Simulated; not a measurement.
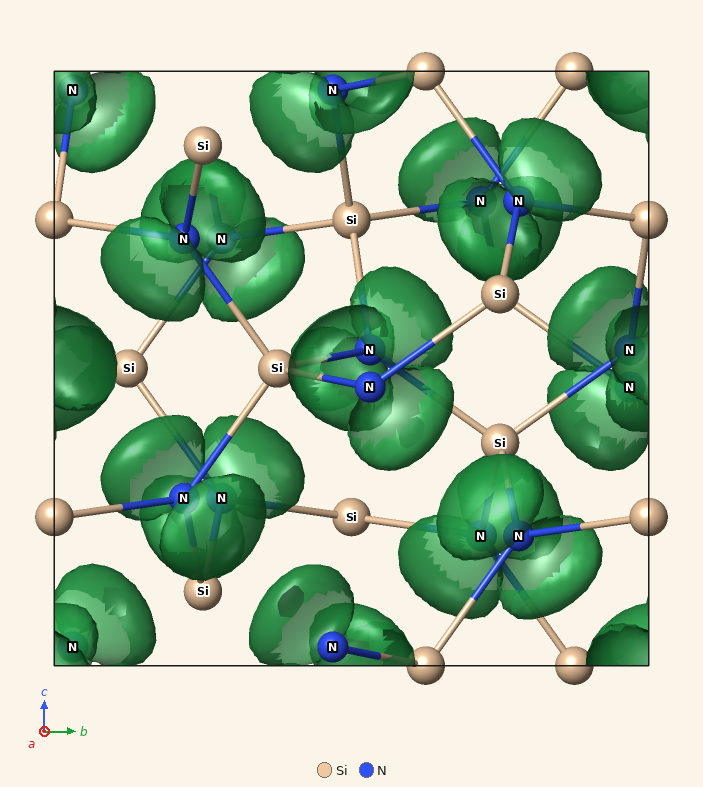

The picture shows: Si₃N₄. Where the hole sits when 1 electron is taken from the 14-atom cell of the calculation (uniform compensating background, atoms fixed); the change of density for each carrier, counted positive where the carrier is: green surfaces at +0.015, none at −0.015 1/Å³, in the conventional cell seen along the a axis (the regions close to the nuclei are left out). Cores are masked to 0.8 Å (Si) and 0.6 Å (N).

Space group I-43d.

These are results of an electronic-structure code, DFT PBE, scalar-relativistic, plane waves, PAW, not measurements.

The plotted fields are those of the smooth pseudo-waves, so they aren't physical inside the PAW spheres.

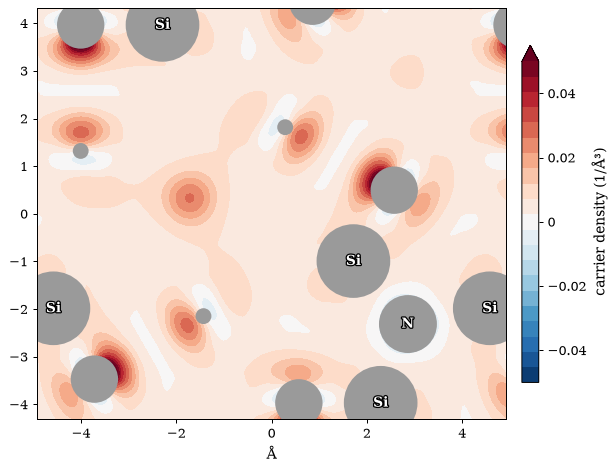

Also shown: a map on the (111) plane of the conventional cell, with grey discs over the atomic cores.

### Where does the doped charge go?

Summed over atomic cells sized by the Bader volumes, the hole divides as N about 90 % and Si about 10 %; these cells fill 15 % (Si) and 85 % (N) of the volume.
- Over the whole cell, outside the cores, it is densest at the edge of the masked core of N.
- The counter-flow of charge adds up to under 0.1 e for each carrier.
- These are shares of the net change, screening included; the states that take the carrier can be more concentrated.
- This is very heavy doping, far beyond the dilute limit.

Run times: 28 s (hole) and 30 s (base cell), on 4 threads of Intel(R) Xeon(R) 6975P-C (Granite Rapids), on a shared host.
